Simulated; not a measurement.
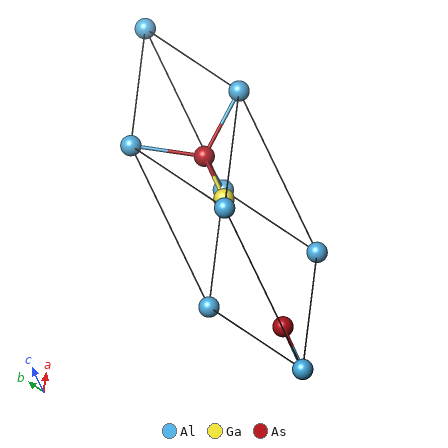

System: AlGaAs₂, space group R3m (No. 160). The picture shows the cell.

The given structure:
```xyz
4
Lattice="2.0043 1.1572 6.5443 -2.0043 1.1572 6.5443 0.0000 -2.3143 6.5443" Properties=species:S:1:pos:R:3 pbc="T T T"
Al    0.0000    0.0000   19.6284
Ga    0.0000    0.0000    9.8191
As    0.0000    0.0000    2.4541
As    0.0000    0.0000   12.2724
```

Calculation: deformation of a crystal at fixed volume, lengths along the axis scaled against those across it, fractional coordinates fixed, by plane-wave density functional theory with PAW datasets, free energies less that of the undisturbed cell, pressure positive in compression; scalar-relativistic. Level: PBEsol, no spin polarisation.

```tsv
setting	value
wave cutoff	420 eV
k mesh	12×12×12
occupations	Gaussian
smearing width	0.05 eV
k shift	(0, 0, 0) (mesh steps)
start	relaxed
path	axial
axis direction	(0, 0, 1) (Cartesian unit vector)
```

What does the calculation give for the energy change, pressure and gap on the k mesh against relative axial ratio? The relative axial ratio takes the values 0.85, 0.92, 0.96, 1.00, 1.10, 1.20.

The energy change is 218 meV/atom at relative axial ratio 0.85 and 200 meV/atom at 1.20; the lowest computed point is at relative axial ratio 1.00 (0 meV/atom). The pressure goes from 3.322 GPa at relative axial ratio 0.85 to 3.293 GPa at 1.20, not monotonically, with a low of −0.016 GPa at 1.00. The gap on the k mesh is zero at relative axial ratio 1.20 and open elsewhere, at most 0.817 eV at 1.00.

```tsv
axial ratio relative to the start	energy change (meV/atom)	pressure (GPa)	gap on the k mesh (eV)
0.85	218	3.322	0.108
0.92	53	0.812	0.380
0.96	12	0.174	0.611
1.00	0	-0.016	0.817
1.10	59	0.954	0.640
1.20	200	3.293	0.000
```

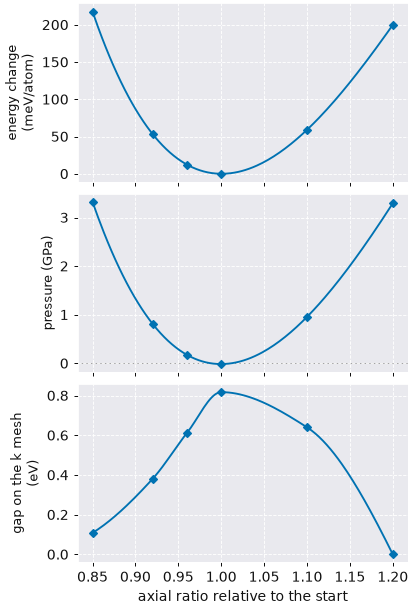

Note: gap closes along the scan on a mesh chosen for the insulator; the atomic fractions, and in a volume scan the shape, are frozen while scaling, which makes layered, chain and framework solids too stiff.

Cost: 6 of the runs behind this (PBEsol single point; inputs of 4 atoms) took 13 to 18 s of wall time each (median 14 s), on one thread of AMD EPYC 9R45 (Zen 5). Launch command: `dft run input.yaml --threads 1 --pin off --max-ram 2560MiB --backend cpu --events-out ev --progress --plain --runs-dir out`. The hosts were shared, so the times are rough. The program was a development build.
